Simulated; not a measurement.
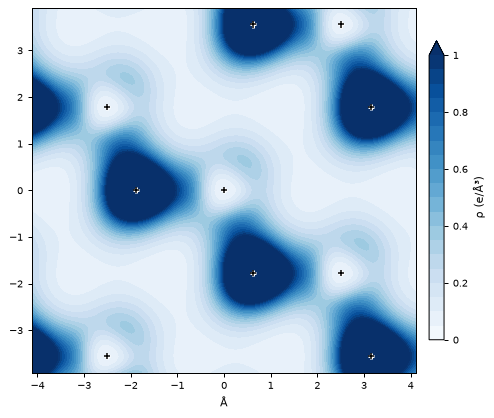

The valence pseudo-density on a plane through atoms (crosses mark nuclei in the plane).

Method: DFT PBEsol, scalar-relativistic, plane waves, PAW.

Candidates:
A. GaP, a = 5.44 Å, b = 5.44 Å, c = 5.44 Å, α = 90.00°, β = 90.00°, γ = 90.00°. Space group F-43m; a cell that goes back to a database of computed crystals (as listed there, or changed since), not necessarily the ambient phase.
B. SrTiO₃, a = 3.89 Å, b = 3.89 Å, c = 3.89 Å, α = 90.00°, β = 90.00°, γ = 90.00°. Space group Pm-3m; a cell that goes back to a database of computed crystals (as listed there, or changed since), not necessarily the ambient phase; computed without spin polarisation.
C. SiC, a = 7.55 Å, b = 7.55 Å, c = 7.55 Å, α = 109.47°, β = 109.47°, γ = 109.47°. Space group F-43m; a cell that goes back to a database of computed crystals (as listed there, or changed since), not necessarily the ambient phase.

> Which candidate gave the map?

Candidate C: SiC on the (100) plane of the calculation cell, which holds Si and C. Si–C (1.89 Å): ρ at the midpoint is about 0.88 e/Å³.

Wall times: PBEsol cell relaxation (2 runs, 2 to 5 atoms), 1.7 to 2.8 s each on 8 threads of Arm Neoverse V1; PBEsol single point (32 atoms), 2.8 s on 8 threads of Arm Neoverse N1. This isn't a like-for-like benchmark. The hosts were shared, and the program was a development build.
